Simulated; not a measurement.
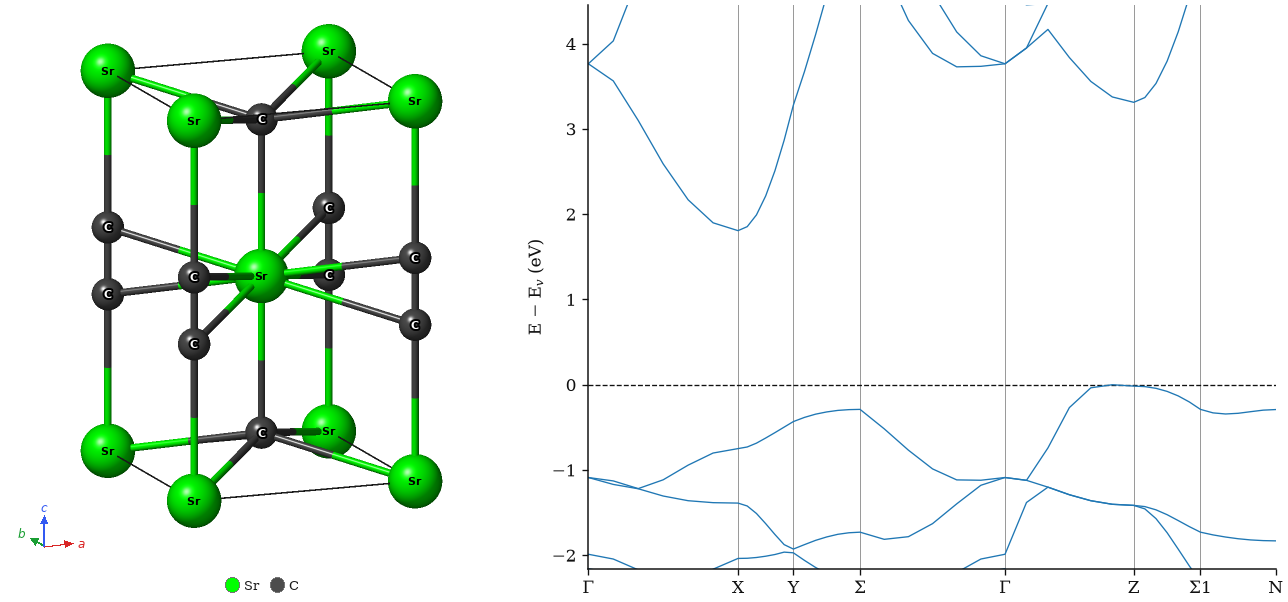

What does this figure show?

Band structure of SrC2, space group I4/mmm (No. 139), 3 atoms in the primitive cell (a = 4.114 Å, c = 6.766 Å (tetragonal axes)), beside the structure. Method: PBEsol, all-electron LAPW, inner shells corrected to Dirac's equation, no spin polarisation, no spin-orbit coupling, 9×9×9 k mesh. Energies are counted from the top of the valence band. The path runs straight from each named point to the next. The path has few k points, so lines between them are rough.

The bands leave a gap. The gap along this path is 1.81 eV and indirect, from the valence-band top between Γ and Z to the conduction-band bottom at X; the smallest direct gap is 2.56 eV, at X. At Z the top valence band lies only 0.02 eV lower. The direct gaps are 2.56 eV at X, 4.85 eV at Γ and 3.33 eV at Z.

Forces of over 1 eV/Å show positions far from the minimum, so gaps and moduli don't describe the material at rest. LDA, GGA and most meta-GGA functionals understate gaps. The cell is at 5 GPa in this functional. In reduced coordinates of the cell that was run, X is (0, 0, 0.5), Y is (−0.185, 0.185, 0.5), Σ is (−0.342, 0.342, 0.342), Z is (0.5, 0.5, −0.5), Σ1 is (0.342, 0.658, −0.342) and N is (0, 0.5, 0).

The PBEsol band structure behind this (3 atoms in its input) took 52 s of wall time on 2 threads of Arm Neoverse V2, with a peak memory of 0.96 GiB. Command: `dft run input.yaml --threads 2 --pin off --max-ram 8192MiB --backend cpu --events-out ev --progress --plain --runs-dir out`. The host was shared, so the time is rough. The program was a development build.
